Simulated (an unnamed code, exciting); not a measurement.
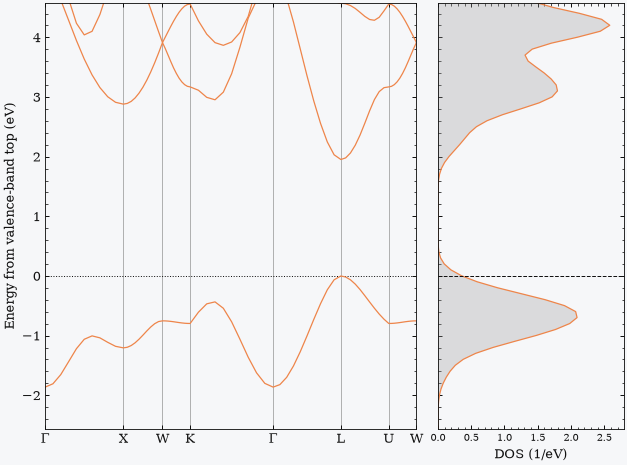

Band structure and density of states. Energies are counted from the top of the valence band. The path runs straight from each named point to the next. The DOS curve is built from the levels of the k mesh with Gaussians 0.55 eV wide, which also blur the band edges; ripples of that width can come from the mesh.

Which of these calculations gave it?
A. rocksalt CsH, space group Fm-3m (No. 225), 2 atoms in the primitive cell (cubic a = 6.376 Å); LDA
B. fcc Cu, space group Fm-3m (No. 225), 1 atom in the primitive cell (cubic a = 3.615 Å); RPBE
C. rocksalt GeSe, space group Fm-3m (No. 225), 2 atoms in the primitive cell, volume scaled by a factor 1.25 (cubic a = 6.051 Å); PBE
D. CsCl-type NaCl, space group Pm-3m, 2 atoms in the cell (cubic a = 3.502 Å); PBEsol

A. A semiconductor. The gap along this path is 1.95 eV and direct: both edges lie at L. The top valence level at L is a single band, not degenerate (spin aside). The direct gaps are 1.95 eV at L, 3.97 eV at K and 4.09 eV at X. A face-centred cubic lattice: the path Γ–X–W–K–Γ–L–U–W runs through the special points of its Brillouin zone.

Method: LDA, all-electron LAPW, no spin polarisation, no spin-orbit coupling, 7×7×7 k mesh, Fermi-Dirac smearing of 0.05 eV (unnamed code).

Spin-orbit coupling is left out, which matters for Cs. LDA, GGA and most meta-GGA functionals understate gaps.

Run times: wall time, on one thread of Arm Neoverse V1 or Arm Neoverse V2: LDA band structure in the unnamed code (2 atoms), 3.6 s. Time covers all that its run computed. The hosts were shared, and the unnamed code was a development build.
